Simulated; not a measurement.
Consider CaZn2As2.

The calculation's input:

```
crystal:
  lattice:
    - [4.1884235795, 0.0, 0.0]
    - [-2.0942117897, 3.6272812216, 0.0]
    - [0.0, 0.0, 7.0267127916]
  atoms:
    - { symbol: Ca, position: [0.0, 0.0, 0.0] }
    - { symbol: Zn, position: [0.3333333333, 0.6666666667, 0.6312773392] }
    - { symbol: Zn, position: [0.6666666667, 0.3333333333, 0.3687226608] }
    - { symbol: As, position: [0.3333333333, 0.6666666667, 0.2576320938] }
    - { symbol: As, position: [0.6666666667, 0.3333333333, 0.7423679062] }
kpoints:
  mp_grid: { grid: [6, 6, 4] }
hamiltonian:
  xc: lda
scf:
  occupations: { method: fermi_dirac, width: 0.02 }
relax:
  f_tol: 0.005
  cell: {}
output:
  write_density: true
  write_potential: true
  elf: true
  volumetric_format: npy
```

Run with:

```sh
dft run input.yaml --threads 2 --pin off --max-ram 20275MiB --backend cpu --events-out ev --progress --plain --runs-dir out
```

Below, planes, directions and counts refer to the conventional cell (a = 4.07 Å, b = 4.07 Å, c = 6.81 Å, α = 90.00°, β = 90.00°, γ = 120.00°).

The fields are those of the run's last geometry, not of the input's.

Space group P-3m1; started from the measured structure prototype, which need not be the ambient phase.

All numbers below come from DFT, LDA, plane waves, PAW.

**Predict the valence pseudo-density and electron localisation function between the atoms.**

Ca–As (2.93 Å): ρ is about 0.19 e/Å³ halfway; the ELF is about 0.30 at the midpoint.

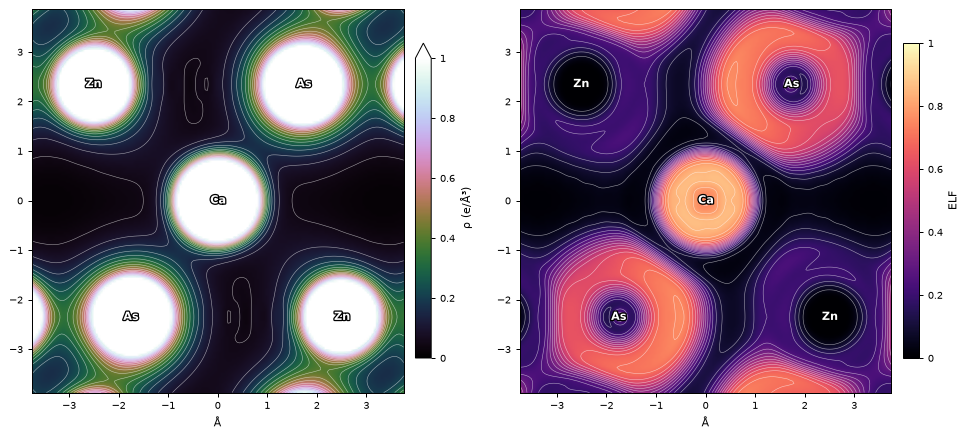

Computed valence pseudo-density and electron localisation function on the (110) plane of the conventional cell, in this order. 

Cost: the LDA relaxation behind this (5 atoms in its input) took 13 s of wall time on 2 threads of AMD EPYC 7R13 (Zen 3), with a peak memory of 0.66 GiB. The host was shared with other jobs. The program was a development build.
